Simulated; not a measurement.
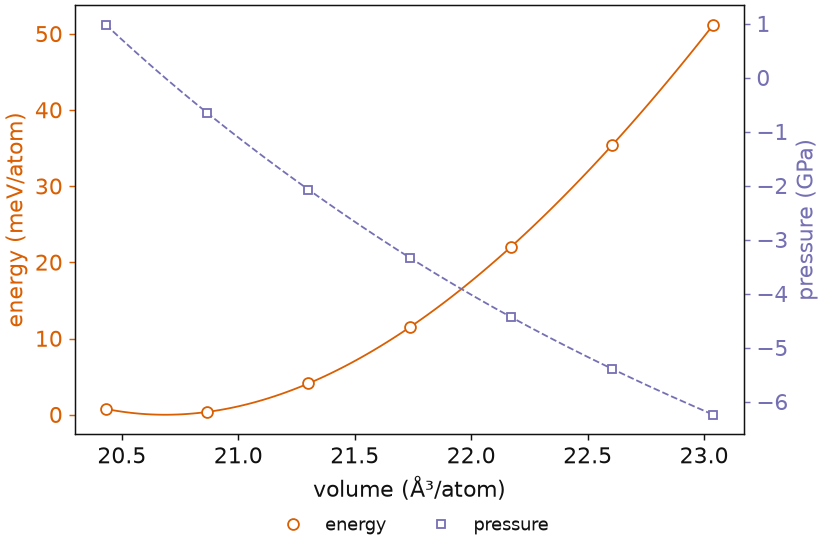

How it was computed, with an electronic-structure code: plane-wave DFT, no spin polarisation; energies at scaled volumes of the given cell, shape and fractions fixed, counted from the fit's minimum, third-order Birch-Murnaghan fit. Level: PBE with D4.

- k mesh: 8×8×8
- occupations: Fermi–Dirac
- smearing width: 0.05 eV
- potentials: built-in PAW
- wave cutoff: 420 eV
- density cutoff: 1680 eV

Cell as given: a = 3.947 Å, b = 3.947 Å, c = 3.947 Å, α = 60.00°, β = 60.00°, γ = 60.00°; 2 atoms.

Caption: Energy and pressure against volume for HgS, space group Fm-3m (No. 225).

A third-order Birch–Murnaghan fit gives V0 = 20.69 Å³/atom, B0 = 76.4 GPa and B′ = 5.2. The energy is 0.77 meV/atom at volume 20.43 Å³/atom and 51.18 meV/atom at 23.04 Å³/atom; the lowest computed point is at volume 20.87 Å³/atom (0.37 meV/atom). The pressure falls from 0.98 GPa at volume 20.43 Å³/atom to −6.24 GPa at 23.04 Å³/atom, and changes sign near 20.69 Å³/atom.

Limits of the calculation: spin-orbit coupling left out, heavy elements.

Run time: the PBE+D4 equation of state behind this (2 atoms in its input) took 5.8 s (wall time) on 2 threads of Arm Neoverse V1. The host was shared, and the program was a development build.
